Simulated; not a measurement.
Mo8Se15: nudged elastic band (part 1 of 4)

Mo8Se15 (defect cell, 23 atoms in the cell), computed with DFT with PBE, PAW plane waves, no spin polarisation.

The structure derives from an entry of the Crystallography Open Database. Figures and captions count atoms from 1; the log counts them from 0 in places.

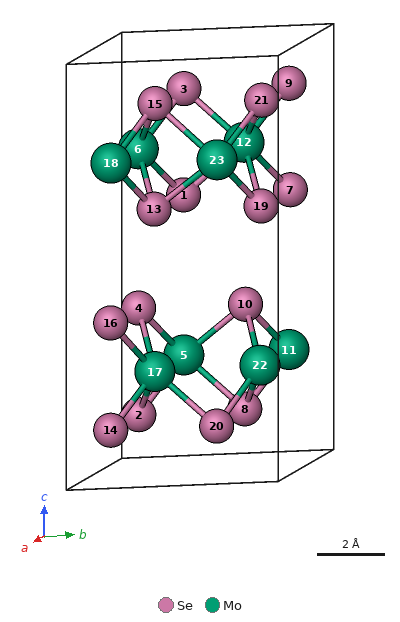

*The starting structure (ball-and-stick view of the cell of the calculation, seen slightly off an axis; atoms are numbered from 1 in the order of the input).*

Near neighbours in the crystal (not all of them lie inside the picture): Se has 3 Mo at 2.44 to 2.58 Å; Mo has 6 Se at 2.46 to 2.58 Å; Mo has 5 Se at 2.44 to 2.57 Å.

The input:
```yaml
crystal:
  lattice:
    - [6.65150324, 0.0, 0.0]
    - [-3.32575162, 5.76036768, 0.0]
    - [0.0, 0.0, 13.04811309]
  atoms:
    - { symbol: Se, position: [0.16693512, 0.33518184, 0.62415722] }
    - { symbol: Se, position: [0.33672211, 0.16817309, 0.12414161] }
    - { symbol: Se, position: [0.16918335, 0.33709536, 0.87378848] }
    - { symbol: Se, position: [0.33455077, 0.16682948, 0.37434648] }
    - { symbol: Mo, position: [0.17453421, 0.33845222, 0.24879138] }
    - { symbol: Mo, position: [0.3311039, 0.16455219, 0.74819892] }
    - { symbol: Se, position: [0.16976472, 0.84002291, 0.62612038] }
    - { symbol: Se, position: [0.33279831, 0.66750303, 0.12736065] }
    - { symbol: Se, position: [0.16695543, 0.83347669, 0.87598447] }
    - { symbol: Se, position: [0.33097844, 0.67052663, 0.37266319] }
    - { symbol: Mo, position: [0.17159123, 0.83407067, 0.25111087] }
    - { symbol: Mo, position: [0.33809437, 0.66540019, 0.75371575] }
    - { symbol: Se, position: [0.65976843, 0.32527306, 0.62785932] }
    - { symbol: Se, position: [0.83377793, 0.16590749, 0.12498543] }
    - { symbol: Se, position: [0.66313917, 0.33039387, 0.87596368] }
    - { symbol: Se, position: [0.8363908, 0.16645622, 0.37714952] }
    - { symbol: Mo, position: [0.66571286, 0.33028947, 0.2468575] }
    - { symbol: Mo, position: [0.83094369, 0.16636826, 0.75201015] }
    - { symbol: Se, position: [0.66952236, 0.83276389, 0.62559973] }
    - { symbol: Se, position: [0.8360477, 0.66687518, 0.12459845] }
    - { symbol: Se, position: [0.66760067, 0.83550473, 0.87378445] }
    - { symbol: Mo, position: [0.66332116, 0.82611527, 0.25132829] }
    - { symbol: Mo, position: [0.83138706, 0.66749136, 0.74957348] }
kpoints:
  mp_grid: { grid: [3, 3, 1] }
magnetization:
  spin_polarized: false
scf:
  occupations: { method: fermi_dirac, width: 0.05 }
hamiltonian:
  pseudopotentials: { kind: paw }
  xc: pbe
basis:
  ecutwfc: 420
neb:
  images: 5
  relax_end_points: true
  climbing: true
  f_tol: 0.1
  max_iterations: 40
  order_check: false
  final_atoms:
    - { symbol: Se, position: [0.16693512, 0.33518184, 0.62415722] }
    - { symbol: Se, position: [0.33672211, 0.16817309, 0.12414161] }
    - { symbol: Se, position: [0.16918335, 0.33709536, 0.87378848] }
    - { symbol: Se, position: [-0.16384765, -0.33284484, 0.37530865] }
    - { symbol: Mo, position: [0.17453421, 0.33845222, 0.24879138] }
    - { symbol: Mo, position: [0.3311039, 0.16455219, 0.74819892] }
    - { symbol: Se, position: [0.16976472, 0.84002291, 0.62612038] }
    - { symbol: Se, position: [0.33279831, 0.66750303, 0.12736065] }
    - { symbol: Se, position: [0.16695543, 0.83347669, 0.87598447] }
    - { symbol: Se, position: [0.33097844, 0.67052663, 0.37266319] }
    - { symbol: Mo, position: [0.17159123, 0.83407067, 0.25111087] }
    - { symbol: Mo, position: [0.33809437, 0.66540019, 0.75371575] }
    - { symbol: Se, position: [0.65976843, 0.32527306, 0.62785932] }
    - { symbol: Se, position: [0.83377793, 0.16590749, 0.12498543] }
    - { symbol: Se, position: [0.66313917, 0.33039387, 0.87596368] }
    - { symbol: Se, position: [0.8363908, 0.16645622, 0.37714952] }
    - { symbol: Mo, position: [0.66571286, 0.33028947, 0.2468575] }
    - { symbol: Mo, position: [0.83094369, 0.16636826, 0.75201015] }
    - { symbol: Se, position: [0.66952236, 0.83276389, 0.62559973] }
    - { symbol: Se, position: [0.8360477, 0.66687518, 0.12459845] }
    - { symbol: Se, position: [0.66760067, 0.83550473, 0.87378445] }
    - { symbol: Mo, position: [0.66332116, 0.82611527, 0.25132829] }
    - { symbol: Mo, position: [0.83138706, 0.66749136, 0.74957348] }
```

Run on 4 threads of Arm Neoverse V1, 24 GiB of memory available, shared host.

Launched with:
```bash
dft run input.yaml --threads 4 --pin off --max-ram 8192MiB --backend cpu --events-out ev --progress --plain --runs-dir out
```

Output:
```
Warning: neb: disabling space-group detection — the band's intermediate images generally break the endpoint symmetry, so no spatial operation reduces the k-mesh or symmetrises the density, except that a semilocal band can use its path's symmetry ahead of convergence; time reversal is kept, so that k and −k are solved as one point where they differ and the mesh holds both, and exact exchange and, on two spinor components, a DFT+U term hold to it where the run has them: on two components no moment then forms, and a state that bears one, which a typed moment (crystal.atoms[].spin; refused beside efield: under a hybrid functional) reaches, can lie lower, under hf by electronvolts; crystal.symmetry.detect: false (a key that needs symmetry detection or time reversal refuses this as the deck is read) with time_reversal: false beside it drops time reversal too
Engine: dft, aarch64-unknown-linux-gnu
Pseudopotentials: kind: paw
Pseudopotential: Se, paw, valence charge 16, recommended cutoff 420 eV (normal), Se.paw
Pseudopotential: Mo, paw, valence charge 14, recommended cutoff 420 eV (normal), Mo.paw
Functional definition: PBE
  parameter kappa = 0.804
  parameter beta = 0.06672455060314922
  exchange = pbe_x(kappa = kappa, mu = beta*pi^2/3)
  correlation = pbe_c(beta = beta)
parallel-image band execution: 4 concurrent image workers
NEB image 0
Crystal: 23 atoms, lattice volume = 499.940 Å³
Basis set: ecut = 420 eV, 9715 PW (Γ), exchange–correlation on 90×90×180 points (8 copies of the dense FFT grid, shifted against one another)
Bands: 212, of which v1, the nominal top of the filled ones, is band 176 counted from 1 (175 counted from 0)
Symmetry: 1 space group operations
k-points: 5 of 9 (time reversal used)
Non-local potential: Se, projectors of the file, l = 0: 2, l = 1: 2, l = 2: 3, l = 3: 1
Non-local potential: Mo, projectors of the file, l = 0: 3, l = 1: 2, l = 2: 2, l = 3: 1
PAW form: soft (Blöchl's): semilocal exchange-correlation on the pseudo side does not see the compensation charge
PAW one-centre angular grid: Se, 590 points (default); XC on 64 Gauss nodes
PAW one-centre angular grid: Mo, 590 points (default); XC on 64 Gauss nodes
Initial density: superposition of atomic densities (neutral atoms: chi_scale 0, normalization atom), corrected by the library's trained network
Initial wavefunctions: pseudopotential atomic-orbital guess
Functional: x = pbe(κ = 0.804, μ = 0.2195149727645171), c = pbe(β = 0.06672455060314922)
SCF iter   1: F=—  HF=-121697.119598 eV  |F-HF|=—  |Δ(HF+E_count)|=         —  Δρ=6.13e-3  dr2=1.22e-1  ethr=1.77e-3  ⟨swp⟩=5.8  Hψ=3501  notcnv=0  defer=57
preconditioner: auto → LDOS  [insulator: Δε(μ)=0.170 eV  Ē_g=8.079 eV  σ=0.050 eV  W_gap=0.68  n_scr=136 (ndim 8)  ℏωp=19.5 eV  f_vac=0.091  D(μ)=2.45/eV (n_scr^D=2)  ε∞_Penn≈6.8  β→1.0]
SCF iter   2: F=—  HF=-121697.167916 eV  |F-HF|=—  |Δ(HF+E_count)|=   4.83e-2  Δρ=3.34e-3  dr2=1.51e-1  ethr=3.48e-5  ⟨swp⟩=2.0  Hψ=2142  notcnv=0  defer=113
SCF iter   3: F=—  HF=-121697.179558 eV  |F-HF|=—  |Δ(HF+E_count)|=   1.16e-2  Δρ=4.16e-3  dr2=3.26e-1  ethr=3.48e-5  ⟨swp⟩=2.8  Hψ=1686  notcnv=0  defer=113
SCF iter   4: F=—  HF=-121697.156901 eV  |F-HF|=—  |Δ(HF+E_count)|=   2.27e-2  Δρ=2.67e-3  dr2=1.34e-1  ethr=3.48e-5  ⟨swp⟩=2.0  Hψ=1114  notcnv=0  defer=113
SCF iter   5: F=—  HF=-121697.141168 eV  |F-HF|=—  |Δ(HF+E_count)|=   1.57e-2  Δρ=1.15e-3  dr2=2.16e-2  ethr=3.48e-5  ⟨swp⟩=2.0  Hψ=1265  notcnv=0  defer=113
SCF iter   6: F=—  HF=-121697.139216 eV  |F-HF|=—  |Δ(HF+E_count)|=   1.95e-3  Δρ=2.27e-4  dr2=8.16e-4  ethr=6.15e-6  ⟨swp⟩=2.0  Hψ=1188  notcnv=0  defer=113
SCF iter   7: F=—  HF=-121697.139173 eV  |F-HF|=—  |Δ(HF+E_count)|=   4.24e-5  Δρ=1.05e-4  dr2=1.14e-4  ethr=2.32e-7  ⟨swp⟩=2.0  Hψ=1225  notcnv=0  defer=113
SCF iter   8: F=—  HF=-121697.139179 eV  |F-HF|=—  |Δ(HF+E_count)|=   5.04e-6  Δρ=7.48e-5  dr2=7.27e-5  ethr=3.23e-8  ⟨swp⟩=2.0  Hψ=1244  notcnv=0  defer=113
SCF iter   9: F=—  HF=-121697.138876 eV  |F-HF|=—  |Δ(HF+E_count)|=   3.02e-4  Δρ=4.53e-5  dr2=1.59e-5  ethr=2.07e-8  ⟨swp⟩=2.0  Hψ=1155  notcnv=0  defer=113
SCF iter  10: F=—  HF=-121697.138879 eV  |F-HF|=—  |Δ(HF+E_count)|=   2.28e-6  Δρ=3.71e-5  dr2=1.38e-5  ethr=4.52e-9  ⟨swp⟩=2.0  Hψ=1218  notcnv=0  defer=113
SCF iter  11: F=—  HF=-121697.138878 eV  |F-HF|=—  |Δ(HF+E_count)|=   2.22e-7  Δρ=1.77e-5  dr2=7.11e-7  ethr=3.92e-9  ⟨swp⟩=2.0  Hψ=1184  notcnv=0  defer=113
SCF iter  12: F=—  HF=-121697.138879 eV  |F-HF|=—  |Δ(HF+E_count)|=   7.76e-7  Δρ=7.35e-6  dr2=1.78e-7  ethr=2.02e-10  ⟨swp⟩=2.0  Hψ=1261  notcnv=0  defer=113
SCF iter  13: F=-121697.138879 eV  HF=-121697.138879 eV  |F-HF|=2.36e-8  |Δ(HF+E_count)|=   1.94e-7  Δρ=2.15e-6  dr2=2.28e-8  ethr=2.84e-11  ⟨swp⟩=4.0  Hψ=3151  notcnv=0
SCF 1 converged in 13 iterations: F = -121697.138879 eV  dr2 = 2.28e-8
  greatest PAW one-centre occupation: 1.000 electrons in one spin orbital (limit 2), on the Se atom at site 19 (counted from 0), in its partial waves of l = 2
NSCF: frozen V_eff on 5 k-points
NEB image 6
SCF iter   1: F=—  HF=-121697.166371 eV  |F-HF|=—  |Δ(HF+E_count)|=         —  Δρ=6.21e-3  dr2=1.26e-1  ethr=1.77e-3  ⟨swp⟩=5.8  Hψ=3476  notcnv=0  defer=58
preconditioner: auto → LDOS  [insulator: Δε(μ)=0.209 eV  Ē_g=8.076 eV  σ=0.050 eV  W_gap=0.77  n_scr=136 (ndim 8)  ℏωp=19.5 eV  f_vac=0.090  D(μ)=1.84/eV (n_scr^D=2)  ε∞_Penn≈6.8  β→1.0]
SCF iter   2: F=—  HF=-121697.216827 eV  |F-HF|=—  |Δ(HF+E_count)|=   5.05e-2  Δρ=3.47e-3  dr2=1.76e-1  ethr=3.59e-5  ⟨swp⟩=2.0  Hψ=2140  notcnv=0  defer=115
SCF iter   3: F=—  HF=-121697.228131 eV  |F-HF|=—  |Δ(HF+E_count)|=   1.13e-2  Δρ=4.10e-3  dr2=3.63e-1  ethr=3.59e-5  ⟨swp⟩=2.8  Hψ=1682  notcnv=0  defer=115
SCF iter   4: F=—  HF=-121697.203915 eV  |F-HF|=—  |Δ(HF+E_count)|=   2.42e-2  Δρ=2.67e-3  dr2=1.51e-1  ethr=3.59e-5  ⟨swp⟩=2.0  Hψ=1139  notcnv=0  defer=115
SCF iter   5: F=—  HF=-121697.186990 eV  |F-HF|=—  |Δ(HF+E_count)|=   1.69e-2  Δρ=1.14e-3  dr2=2.23e-2  ethr=3.59e-5  ⟨swp⟩=2.0  Hψ=1249  notcnv=0  defer=115
SCF iter   6: F=—  HF=-121697.184990 eV  |F-HF|=—  |Δ(HF+E_count)|=   2.00e-3  Δρ=2.28e-4  dr2=8.83e-4  ethr=6.33e-6  ⟨swp⟩=2.0  Hψ=1186  notcnv=0  defer=115
SCF iter   7: F=—  HF=-121697.184937 eV  |F-HF|=—  |Δ(HF+E_count)|=   5.32e-5  Δρ=1.10e-4  dr2=1.53e-4  ethr=2.51e-7  ⟨swp⟩=2.0  Hψ=1212  notcnv=0  defer=115
SCF iter   8: F=—  HF=-121697.184930 eV  |F-HF|=—  |Δ(HF+E_count)|=   7.12e-6  Δρ=6.98e-5  dr2=4.30e-5  ethr=4.33e-8  ⟨swp⟩=2.0  Hψ=1227  notcnv=0  defer=115
SCF iter   9: F=—  HF=-121697.184626 eV  |F-HF|=—  |Δ(HF+E_count)|=   3.04e-4  Δρ=3.57e-5  dr2=6.35e-6  ethr=1.22e-8  ⟨swp⟩=2.0  Hψ=1155  notcnv=0  defer=115
SCF iter  10: F=—  HF=-121697.184628 eV  |F-HF|=—  |Δ(HF+E_count)|=   2.21e-6  Δρ=1.93e-5  dr2=1.62e-6  ethr=1.80e-9  ⟨swp⟩=2.0  Hψ=1255  notcnv=0  defer=115
SCF iter  11: F=—  HF=-121697.184629 eV  |F-HF|=—  |Δ(HF+E_count)|=   7.79e-7  Δρ=1.03e-5  dr2=1.00e-6  ethr=4.60e-10  ⟨swp⟩=2.0  Hψ=1261  notcnv=0  defer=115
SCF iter  12: F=—  HF=-121697.184629 eV  |F-HF|=—  |Δ(HF+E_count)|=   4.19e-8  Δρ=4.90e-6  dr2=1.78e-7  ethr=2.85e-10  ⟨swp⟩=2.0  Hψ=1210  notcnv=0  defer=115
SCF iter  13: F=-121697.184629 eV  HF=-121697.184629 eV  |F-HF|=1.16e-8  |Δ(HF+E_count)|=   3.91e-8  Δρ=2.35e-6  dr2=2.93e-8  ethr=2.84e-11  ⟨swp⟩=4.0  Hψ=2819  notcnv=0
SCF 2 converged in 13 iterations: F = -121697.184629 eV  dr2 = 2.93e-8
[... from here on the iterations of each SCF are left out, up to the last one ...]
NSCF: frozen V_eff on 5 k-points
NEB end point (image 0): max|allowed force component| = 1.376e0 eV/Å (the criterion of neb.relax_end_points is 2.000e-2)
NEB end point (image 6): max|allowed force component| = 1.376e0 eV/Å (the criterion of neb.relax_end_points is 2.000e-2)
NEB image 0, for its relaxation
Initial density: handed on by an earlier stage of this run
Initial wavefunctions: those handed on with the density
preconditioner: auto → LDOS  [insulator: Δε(μ)=0.115 eV  Ē_g=8.078 eV  σ=0.050 eV  W_gap=0.50  n_scr=136 (ndim 8)  ℏωp=19.5 eV  f_vac=0.093  D(μ)=3.09/eV (n_scr^D=4)  ε∞_Penn≈6.8  β→1.0]
SCF 3 converged in 4 iterations: F = -121697.138879 eV  dr2 = 3.00e-8
NEB image 0, for its relaxation
preconditioner: auto → Resta (q_TF=auto, 2.573 Å⁻¹)  ε∞=7.2  [insulator: Δε(μ)=0.371 eV  Ē_g=7.866 eV  σ=0.050 eV  W_gap=0.95  n_scr=136 (ndim 8)  ℏωp=19.5 eV  f_vac=0.074  D(μ)=0.36/eV (n_scr^D=0)  ε∞_Penn≈7.2]
SCF 4 converged in 16 iterations: F = -121697.345356 eV  dr2 = 5.68e-9
NEB image 0, for its relaxation
preconditioner: auto → LDOS  [insulator: Δε(μ)=0.223 eV  Ē_g=7.963 eV  σ=0.050 eV  W_gap=0.79  n_scr=136 (ndim 8)  ℏωp=19.5 eV  f_vac=0.081  D(μ)=1.30/eV (n_scr^D=2)  ε∞_Penn≈7.0  β→1.0]
SCF 5 converged in 13 iterations: F = -121697.605199 eV  dr2 = 6.28e-8
NEB image 0, for its relaxation
preconditioner: auto → LDOS  [insulator: Δε(μ)=0.248 eV  Ē_g=7.962 eV  σ=0.050 eV  W_gap=0.84  n_scr=136 (ndim 8)  ℏωp=19.5 eV  f_vac=0.081  D(μ)=1.12/eV (n_scr^D=2)  ε∞_Penn≈7.0  β→1.0]
SCF 6 converged in 9 iterations: F = -121697.606296 eV  dr2 = 1.12e-8
NEB image 0
preconditioner: auto → LDOS  [insulator: Δε(μ)=0.247 eV  Ē_g=7.961 eV  σ=0.050 eV  W_gap=0.84  n_scr=136 (ndim 8)  ℏωp=19.5 eV  f_vac=0.081  D(μ)=1.13/eV (n_scr^D=2)  ε∞_Penn≈7.0  β→1.0]
SCF 7 converged in 4 iterations: F = -121697.606296 eV  dr2 = 1.05e-8
NSCF: frozen V_eff on 5 k-points
NEB end point (image 0): relaxed in 42 SCF iterations, 0.467417 eV lower, largest move of an atom 0.100 Å; not tested for a saddle point
NEB image 6, for its relaxation
preconditioner: auto → LDOS  [insulator: Δε(μ)=0.167 eV  Ē_g=8.074 eV  σ=0.050 eV  W_gap=0.67  n_scr=136 (ndim 8)  ℏωp=19.5 eV  f_vac=0.093  D(μ)=2.50/eV (n_scr^D=2)  ε∞_Penn≈6.8  β→1.0]
SCF 8 converged in 4 iterations: F = -121697.184629 eV  dr2 = 5.12e-8
NEB image 6, for its relaxation
preconditioner: auto → Resta (q_TF=auto, 2.573 Å⁻¹)  ε∞=7.2  [insulator: Δε(μ)=0.329 eV  Ē_g=7.865 eV  σ=0.050 eV  W_gap=0.92  n_scr=136 (ndim 8)  ℏωp=19.5 eV  f_vac=0.074  D(μ)=0.51/eV (n_scr^D=0)  ε∞_Penn≈7.2]
preconditioner: auto → LDOS  [insulator: Δε(μ)=0.292 eV  Ē_g=7.862 eV  σ=0.050 eV  W_gap=0.89  n_scr=136 (ndim 8)  ℏωp=19.5 eV  f_vac=0.074  D(μ)=0.66/eV (n_scr^D=2)  ε∞_Penn≈7.2  β→1.0]
SCF 9 converged in 14 iterations: F = -121697.345172 eV  dr2 = 8.54e-8
NEB image 6, for its relaxation
preconditioner: auto → LDOS  [insulator: Δε(μ)=0.225 eV  Ē_g=7.964 eV  σ=0.050 eV  W_gap=0.80  n_scr=136 (ndim 8)  ℏωp=19.5 eV  f_vac=0.082  D(μ)=1.28/eV (n_scr^D=2)  ε∞_Penn≈7.0  β→1.0]
SCF 10 converged in 14 iterations: F = -121697.605513 eV  dr2 = 3.80e-8
NEB image 6, for its relaxation
preconditioner: auto → LDOS  [insulator: Δε(μ)=0.247 eV  Ē_g=7.962 eV  σ=0.050 eV  W_gap=0.84  n_scr=136 (ndim 8)  ℏωp=19.5 eV  f_vac=0.081  D(μ)=1.12/eV (n_scr^D=2)  ε∞_Penn≈7.0  β→1.0]
SCF 11 converged in 8 iterations: F = -121697.606290 eV  dr2 = 8.23e-8
NEB image 6
preconditioner: auto → LDOS  [insulator: Δε(μ)=0.246 eV  Ē_g=7.961 eV  σ=0.050 eV  W_gap=0.84  n_scr=136 (ndim 8)  ℏωp=19.5 eV  f_vac=0.081  D(μ)=1.13/eV (n_scr^D=2)  ε∞_Penn≈7.0  β→1.0]
SCF 12 converged in 3 iterations: F = -121697.606290 eV  dr2 = 4.78e-8
NSCF: frozen V_eff on 5 k-points
NEB end point (image 6): relaxed in 40 SCF iterations, 0.421661 eV lower, largest move of an atom 0.097 Å; not tested for a saddle point
NEB image 1
preconditioner: auto → LDOS  [insulator: Δε(μ)=0.152 eV  Ē_g=7.971 eV  σ=0.050 eV  W_gap=0.57  n_scr=136 (ndim 8)  ℏωp=19.5 eV  f_vac=0.080  D(μ)=2.53/eV (n_scr^D=2)  ε∞_Penn≈7.0  β→1.0]
SCF 13 converged in 15 iterations: F = -121696.527295 eV  dr2 = 1.80e-8
NEB image 2
preconditioner: auto → LDOS  [metal: Δε(μ)=0.123 eV  Ē_g=7.978 eV  σ=0.050 eV  W_gap=0.42  n_scr=136 (ndim 8)  ℏωp=19.5 eV  f_vac=0.083  D(μ)=3.66/eV (n_scr^D=10)  β→1.0]
SCF 14 converged in 15 iterations: F = -121693.908402 eV  dr2 = 4.46e-8
NEB image 3
preconditioner: auto → LDOS  [insulator: Δε(μ)=0.396 eV  Ē_g=7.981 eV  σ=0.050 eV  W_gap=0.79  n_scr=136 (ndim 8)  ℏωp=19.5 eV  f_vac=0.084  D(μ)=3.95/eV (n_scr^D=22)  ε∞_Penn≈7.0  β→1.0]
SCF 15 converged in 14 iterations: F = -121692.334951 eV  dr2 = 7.24e-8
NEB image 4
preconditioner: auto → LDOS  [metal: Δε(μ)=0.123 eV  Ē_g=7.978 eV  σ=0.050 eV  W_gap=0.42  n_scr=136 (ndim 8)  ℏωp=19.5 eV  f_vac=0.082  D(μ)=3.66/eV (n_scr^D=10)  β→1.0]
SCF 16 converged in 15 iterations: F = -121693.908071 eV  dr2 = 4.43e-8
NEB image 5
preconditioner: auto → LDOS  [insulator: Δε(μ)=0.152 eV  Ē_g=7.971 eV  σ=0.050 eV  W_gap=0.57  n_scr=136 (ndim 8)  ℏωp=19.5 eV  f_vac=0.080  D(μ)=2.54/eV (n_scr^D=2)  ε∞_Penn≈7.0  β→1.0]
SCF 17 converged in 13 iterations: F = -121696.527481 eV  dr2 = 7.61e-8
NEB iter   1: max|band force component| = 1.537e1 eV/Å  barrier→ = 5.2713 eV  barrier← = 5.2713 eV  Δτ_max = 0.1971 Å  (105 SCF iters)
NEB image 1
preconditioner: auto → LDOS  [insulator: Δε(μ)=0.237 eV  Ē_g=7.949 eV  σ=0.050 eV  W_gap=0.63  n_scr=136 (ndim 8)  ℏωp=19.5 eV  f_vac=0.082  D(μ)=3.67/eV (n_scr^D=10)  ε∞_Penn≈7.0  β→1.0]
SCF 18 converged in 16 iterations: F = -121696.990207 eV  dr2 = 5.99e-8
NEB image 2
preconditioner: auto → LDOS  [insulator: Δε(μ)=0.204 eV  Ē_g=7.948 eV  σ=0.050 eV  W_gap=0.54  n_scr=136 (ndim 8)  ℏωp=19.5 eV  f_vac=0.082  D(μ)=3.19/eV (n_scr^D=4)  ε∞_Penn≈7.0  β→1.0]
SCF 19 converged in 16 iterations: F = -121695.889685 eV  dr2 = 9.88e-9
NEB image 3
preconditioner: auto → LDOS  [insulator: Δε(μ)=0.276 eV  Ē_g=7.969 eV  σ=0.050 eV  W_gap=0.58  n_scr=136 (ndim 8)  ℏωp=19.5 eV  f_vac=0.083  D(μ)=2.98/eV (n_scr^D=4)  ε∞_Penn≈7.0  β→1.0]
SCF 20 converged in 16 iterations: F = -121695.238424 eV  dr2 = 1.20e-8
NEB image 4
SCF 21 converged in 16 iterations: F = -121695.890163 eV  dr2 = 1.05e-8
NEB image 5
SCF 22 converged in 15 iterations: F = -121696.989357 eV  dr2 = 6.88e-8
NEB iter   2: max|band force component| = 3.221e0 eV/Å  barrier→ = 2.3679 eV  barrier← = 2.3679 eV  Δτ_max = 0.2000 Å  (79 SCF iters)
[... from here on the SCF iterations and repeated set-up lines of each step are left out, up to the last step ...]
NEB image 1
SCF 23 converged in 16 iterations: F = -121697.262134 eV  dr2 = 2.56e-8
NEB image 2
SCF 24 converged in 14 iterations: F = -121696.214160 eV  dr2 = 2.47e-8
NEB image 3
SCF 25 converged in 15 iterations: F = -121695.780388 eV  dr2 = 1.74e-8
NEB image 4
SCF 26 converged in 14 iterations: F = -121696.212804 eV  dr2 = 3.46e-8
NEB image 5
SCF 27 converged in 16 iterations: F = -121697.259851 eV  dr2 = 2.61e-8
NEB iter   3: max|band force component| = 1.730e0 eV/Å  barrier→ = 1.8259 eV  barrier← = 1.8259 eV  Δτ_max = 0.2000 Å  (75 SCF iters)
NEB image 1
SCF 28 converged in 16 iterations: F = -121697.301874 eV  dr2 = 3.11e-8
NEB image 2
SCF 29 converged in 14 iterations: F = -121696.256257 eV  dr2 = 3.93e-8
NEB image 3
SCF 30 converged in 14 iterations: F = -121696.032613 eV  dr2 = 6.54e-8
```
